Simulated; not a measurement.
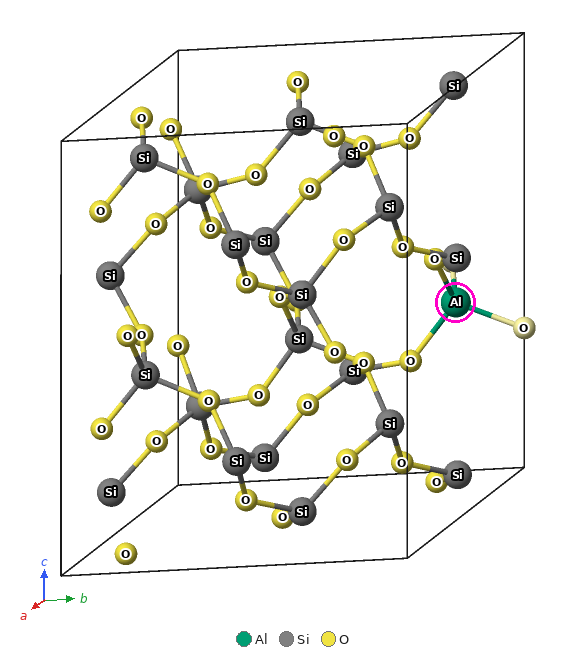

We look at a ball-and-stick model of the crystal slightly off an axis. Lines trace the edges of the simulation cell. The neighbours of the ringed atom that lie outside the box are added in fainter colours.

A stick is drawn for Al–O up to 2.43 Å, O–Si up to 2.05 Å (cut-off distances).

The composition is AlSi$_{17}$O$_{36}$.

Question: What does the coordination shell of Si look like?

Answer: Each Si has four O in a tetrahedral arrangement.

Question: Name the atom inside the ring and give its neighbours.

Answer: It is the only aluminium atom in the cell, bonded to four O in a tetrahedral arrangement.

Question: What is the topology of the bonding, in broad terms?

Answer: The bonds build a three-dimensional framework.

The starting point was a structure as deposited in the Crystallography Open Database, repeated into a supercell with a point defect put in. The atoms were relaxed in a fixed cell with the program, DFT, PBE, plane-wave PAW, scalar-relativistic, frozen cores.

At this level of theory the cell isn't at rest (compressed, at 6 GPa), so its distances can differ from those at equilibrium, the more so the softer the solid.

Time and hardware: the run behind this (54 atoms in its input) took 2 min of wall time on 4 threads of Intel Xeon Platinum 8488C (Sapphire Rapids), with a peak memory of 3.1 GiB. Command: `dft run input.yaml --threads 4 --pin off --max-ram 8192MiB --backend cpu --events-out ev --progress --plain --runs-dir out`. The host was shared with other jobs. The program was a development build.
